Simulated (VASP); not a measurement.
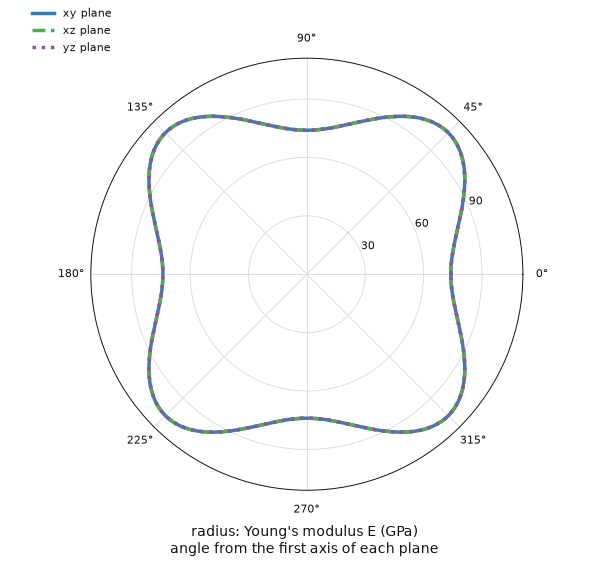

The picture above shows the Young's modulus as a function of direction in the xy, xz and yz planes.

Calculation (VASP 6.6.1): plane-wave DFT, no spin polarisation; elastic constants in Voigt order on the axes of the given cell. Level: PBE.

**For which of these solids was it computed?**
A. As, R-3m (No. 166), 22.7 Å³/atom
B. TiB₂, P6/mmm (No. 191), 8.6 Å³/atom
C. GaAs, F-43m (No. 216), 23.8 Å³/atom

C, GaAs: E along x, y, z: 73.9, 73.9, 73.9 GPa. The others give: As, E along x, y, z: 61.5, 61.5, 17.9 GPa; TiB₂, E along x, y, z: 642, 642, 435 GPa.

Run times: 3 timed runs behind this (PBE elastic-constant; inputs of 2 to 3 atoms) needed 7 to 12 min of wall time each, on one MPI rank of various AMD EPYC and Intel Xeon processors. The hosts were shared with other jobs.
